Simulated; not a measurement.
Bi

```
Bi
1.0
     9.07404    0.00000    0.00000
     0.00000    9.07404    0.00000
     0.00000    0.00000    4.21229
Bi
8
Direct
  0.35434 0.14566 0.50000
  0.85434 0.64566 0.00000
  0.14566 0.35434 0.00000
  0.64566 0.85434 0.50000
  0.64566 0.14566 0.00000
  0.14566 0.64566 0.50000
  0.35434 0.85434 0.00000
  0.85434 0.35434 0.50000
```

Space group I4/mcm; a cell that goes back to a database of computed crystals (as listed there, or changed since), not necessarily the ambient phase; computed pressure about −4 GPa in this cell.

All numbers below come from an electronic-structure code, Kohn-Sham DFT of a periodic cell, PBEsol, built-in PAW.

What will maps of the valence pseudo-density and electron localisation function show?

Bi–Bi (3.41 Å): ρ is about 0.16 e/Å³ halfway; the ELF is about 0.35 at the midpoint.

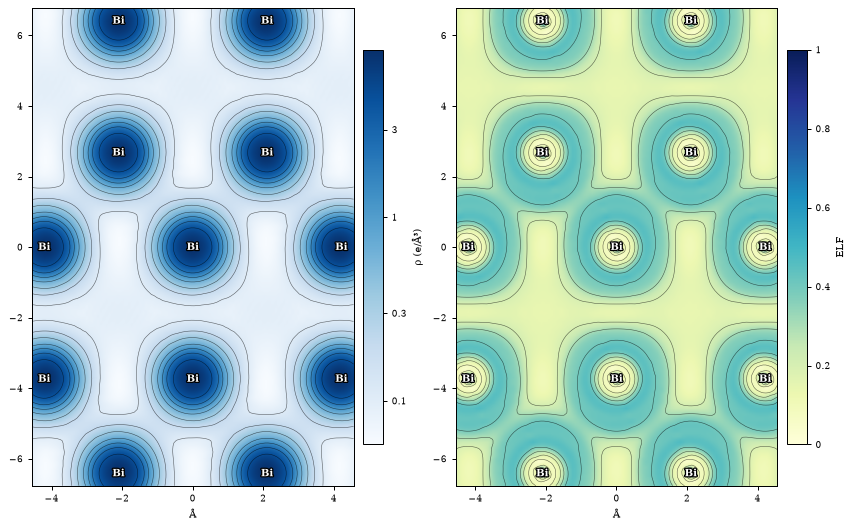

Computed valence pseudo-density and electron localisation function on the (11̄0) plane of the conventional cell, in this order. 

In a PAW calculation such maps are meaningful between the atoms, not at the nuclei.

Cost: a run of the PBEsol single point behind this (4 atoms in its input) took 14 s (wall time) on one thread of Intel Xeon at 2.3 GHz, with a peak memory of 0.57 GiB. The host was shared, so the time is rough. The program was a development build.
